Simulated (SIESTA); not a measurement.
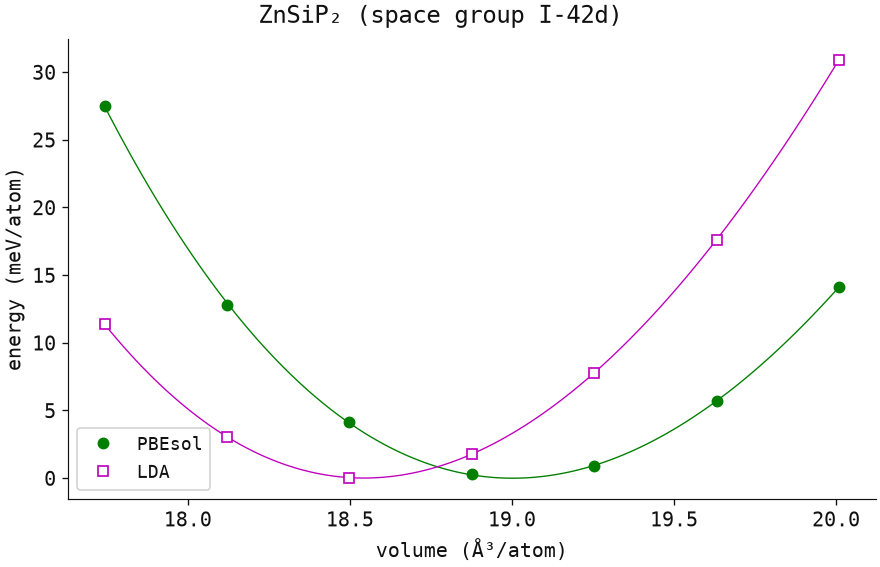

Plotted: energy against volume, with one curve for each functional, for ZnSiP₂ (space group I-42d).

Method: DFT in numerical atomic orbitals with pseudopotentials, no spin polarisation; energies at scaled volumes of the given cell, shape and fractions fixed, counted from the fit's minimum, third-order Birch-Murnaghan fit (SIESTA 5.4.2). All runs: no spin polarisation.

k mesh 5×5×5; occupations Fermi–Dirac; smearing width 0.05 eV; potentials PseudoDojo 0.4 standard, converted to PSML, two zetas on semicore shells.

Q: Order the curves by fitted equilibrium volume, smallest first.

A: LDA 18.543, PBEsol 19.002 Å³/atom.

Q: Order the curves by fitted bulk modulus, smallest first.

A: PBEsol 93.2, LDA 97.7 GPa.

Keep in mind: mulliken charges mean little with such far-reaching orbitals; short basis over semicore shells; valence orbitals made in semicore potential; the atomic fractions, and in a volume scan the shape, are frozen while scaling, which makes layered, chain and framework solids too stiff.

The computed values:

PBEsol:
| volume (Å³/atom) | energy (meV/atom) |
| --- | --- |
| 17.74 | 27.47 |
| 18.12 | 12.82 |
| 18.50 | 4.14 |
| 18.88 | 0.30 |
| 19.25 | 0.89 |
| 19.63 | 5.70 |
| 20.01 | 14.14 |

LDA:
| volume (Å³/atom) | energy (meV/atom) |
| --- | --- |
| 17.74 | 11.36 |
| 18.12 | 3.06 |
| 18.50 | 0.03 |
| 18.88 | 1.77 |
| 19.25 | 7.77 |
| 19.63 | 17.62 |
| 20.01 | 30.91 |

Wall time of the runs with 8 atoms in the input: LDA single point (7 runs), 1.9 to 2.4 min each; PBEsol single point (7 runs), 2.1 to 2.6 min each; LDA equation of state, 15 min; PBEsol equation of state, 16 min. They ran on one thread of Arm Neoverse V1. Each time covers all that its run computed. The hosts were shared with other jobs, which can slow a run.
